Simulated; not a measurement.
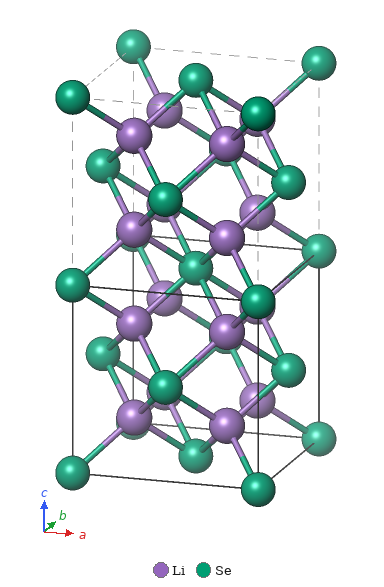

Ball-and-stick drawing of the structure, looking slightly off an axis. The picture spans 1×1×2 cells, one conventional unit cell being drawn with solid lines.

Li2Se, space group Fm-3m (No. 225), a = 5.96 Å, b = 5.96 Å, c = 5.96 Å, α = 90.00°, β = 90.00°, γ = 90.00°.

Run with an electronic-structure code, DFT, r2SCAN+rVV10, plane waves, PAW and these settings: plane waves up to 500 eV, k-points about 0.31 Å⁻¹ apart, Fermi-Dirac smearing of 0.03 eV, no spin polarisation.

**Metal or not?**

An insulator at this level, with a gap of 3.40 eV, indirect; the smallest direct gap is 4.09 eV.

Origin of the cell: a structure listed in the Materials Project. Cell shown after relaxation with DFT, r2SCAN+rVV10, plane waves, PAW.

Cost: the r2SCAN+rVV10 relaxation behind this (3 atoms in its input) took 5.7 s (wall time) on 2 threads of AMD EPYC 7R13 (Zen 3), with a peak memory of 0.74 GiB. The host was shared, so the time is rough. The program was a development build.
